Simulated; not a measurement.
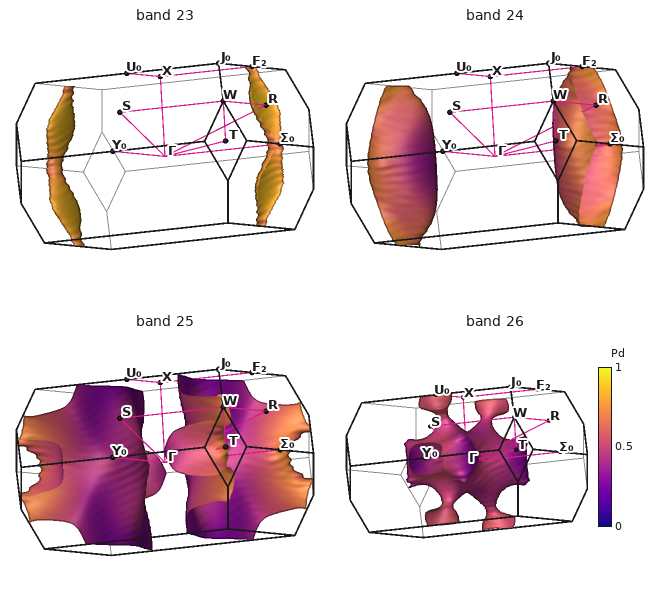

Fermi surface of NbPd$_{2}$ (Immm), coloured by the weight of the states on Pd (Voronoi cells).

These are results of DFT PBE, scalar-relativistic, plane waves, PAW; levels and slopes on a k mesh at the converged density, not measurements. No spin polarisation. k mesh for the levels: 18×18×18. Unrelaxed database geometry. The cell comes from a database of computed structures, not from a measurement.

On which elements do the states at the Fermi level lie?

Band 23: Pd (81 %) and Nb (19 %). Band 24: Pd (58 %) and Nb (42 %). Band 25: Nb (51 %) and Pd (49 %). Band 26: Nb (54 %) and Pd (46 %).

Spin-orbit coupling is left out; with Nb and Pd it can split, shift or remove sheets. The mesh is coarse (steps of 0.15 Å⁻¹).

Time and hardware: the run behind this (3 atoms in its input) took 69 s of wall time on one thread of Intel Xeon 6975P-C (Granite Rapids), with a peak memory of 1 GiB. The host was shared, and the program was a development build.
